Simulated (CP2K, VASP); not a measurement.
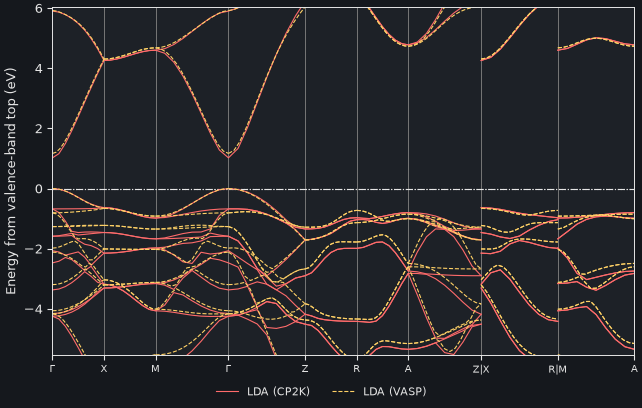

Band structures of rutile-type SnO₂, space group P4_2/mnm (No. 136), 6 atoms in the cell (a = 4.738 Å, c = 3.187 Å (tetragonal axes)), by two programs with one functional on the same cell. Each is counted from its own valence-band top.

**What changes from one program to the other?**

LDA (CP2K) gives a gap of 1.02 eV along the path and LDA (VASP) gives a gap of 1.17 eV along the path.

Settings. LDA (CP2K): GTH_POTENTIALS Sn GTH-PBE-q4, O GTH-PBE-q6; DZVP-MOLOPT-SR-GTH basis, no spin polarisation, no spin-orbit coupling, 6×6×8 k mesh, Fermi-Dirac smearing of 0.05 eV (CP2K 2026.2). LDA (VASP): VASP PAW LDA potentials, release 64 (Sn_d, O), no spin polarisation, no spin-orbit coupling, 6×6×8 k mesh, 520 eV cutoff, Fermi-Dirac smearing of 0.05 eV (VASP 6.6.1).

Bands are joined in order of energy. The cell is at 12 GPa in LDA (CP2K) and 0 GPa in LDA (VASP). LDA, GGA and most meta-GGA functionals understate gaps. LDA (CP2K): the potentials were made for another functional. LDA (CP2K): the basis of atomic orbitals isn't converged, which shifts gaps and empty levels.

Wall times: LDA band structure in CP2K, 15 s on 4 MPI ranks of Arm Neoverse V1. The hosts were shared with other jobs.
